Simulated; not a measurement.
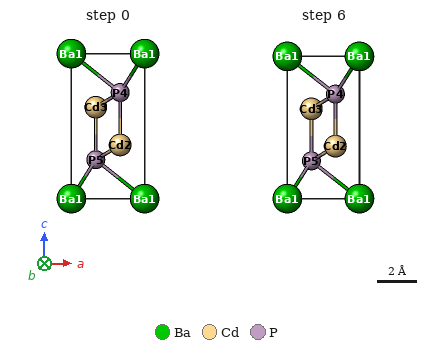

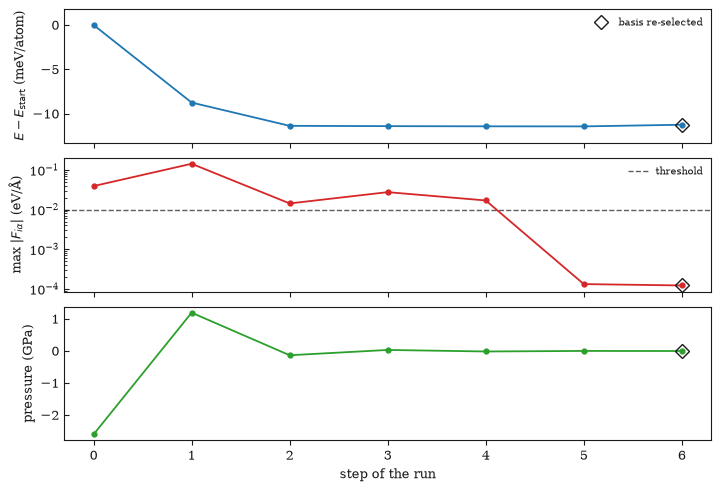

First and last geometry of a relaxation of crystalline BaCd2P2 (built on the database structure type), with the history of the run. Style: ball-and-stick. Shown: the cell of the calculation, along the b axis.

Computed with an electronic-structure code, DFT, PBEsol, plane waves, PAW. (plane-wave cutoff 420 eV; k-point mesh 6 × 6 × 4; occupations fermi dirac; smearing width 0.03 eV; no spin polarisation; cell and atoms relaxed; force threshold 0.01 eV/Å; at most 120 steps)

Read the history and describe the run.

It converged. Over 5 accepted moves (6 points after the start) the energy falls by 11.2 meV per atom. Largest force component: 0.039 eV/Å at the start, 0.00012 eV/Å at the end. The pressure goes from −2.61 to 0.00 GPa. At 1 point the geometry stayed and the basis and grid were re-selected for the new cell (energy shift of 0.2 meV per atom at most each time). The largest moves relative to the cell, 0.025 Å, are those of P4 and P5. P4 goes along +c. Largest moves by element: P 0.025 Å, Cd 0.007 Å. Ba stays in place. Cell: a = b 4.437 → 4.368 Å (−1.6 %), c 7.615 → 7.467 Å (−1.9 %). Volume −5.0 %. Among the contacts that change: Ba1–P4 3.277 → 3.206 Å, Cd2–P5 2.675 → 2.638 Å, Cd2–P4 2.756 → 2.734 Å. The space group stays P-3m1 (No. 164). The run took 49 s on 2 threads of Intel(R) Xeon(R) Processor @ 2.50GHz (Skylake/Cascade Lake), with other jobs on the host, peak memory 0.49 GiB.

| step | E − E(0), meV/atom | largest force component, eV/Å | pressure, GPa | volume, Å³/atom | note |
| --- | --- | --- | --- | --- | --- |
| 0 | 0.00 | 0.0391 | -2.61 | 25.968 |  |
| 1 | -8.74 | 0.1430 | 1.19 | 24.205 |  |
| 2 | -11.36 | 0.0143 | -0.14 | 24.729 |  |
| 3 | -11.39 | 0.0275 | 0.03 | 24.677 |  |
| 4 | -11.42 | 0.0170 | -0.02 | 24.678 |  |
| 5 | -11.42 | 0.0001 | 0.00 | 24.678 |  |
| 6 | -11.24 | 0.0001 | 0.00 | 24.678 | same geometry, new basis |
